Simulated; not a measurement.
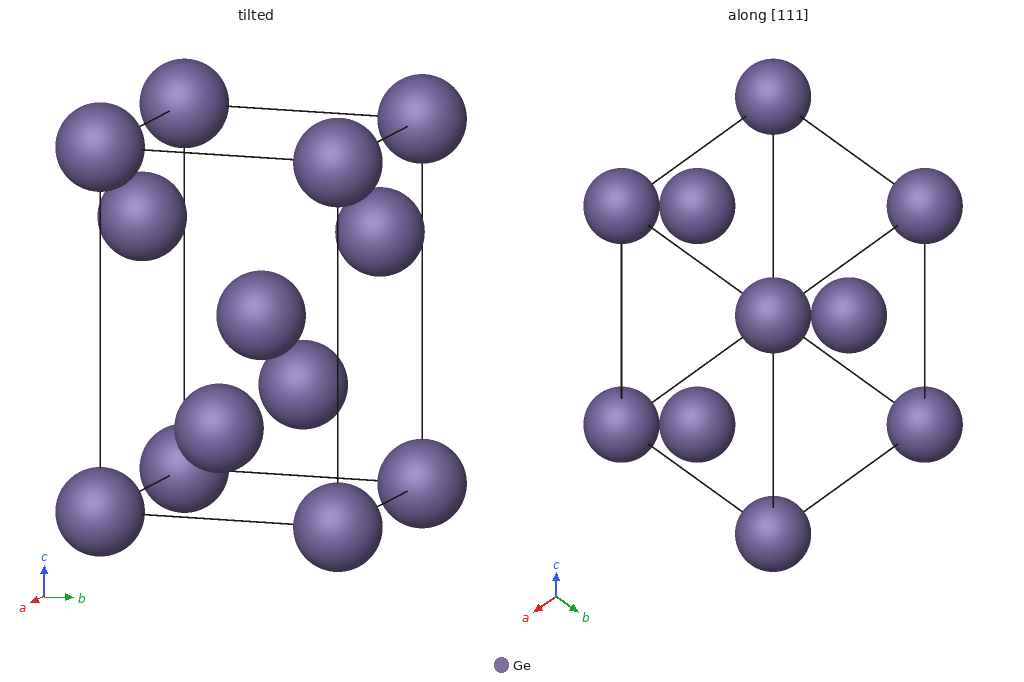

This spheres-only model is shown slightly off an axis and along [111]. The conventional unit cell is drawn as a box. Cell: a = 4.000 Å, b = 4.000 Å, c = 5.884 Å, α = 90.00°, β = 90.00°, γ = 90.00°.

What does the picture show?

The element is germanium. The structure has I4_1/amd (No. 141) symmetry and a body-centred tetragonal lattice. The cell holds four atoms. Ge is linked to four Ge in a tetrahedral arrangement at about 2.5 Å.

The model was built from a measured structure from the Crystallography Open Database. The cell was then strained or its atoms displaced on purpose. It was run through an electronic-structure code as a DFT input.

The PBEsol single point behind this took 27 s of wall time on one thread of Intel Xeon at 2.5 GHz (Skylake/Cascade Lake). Shared host; development build.
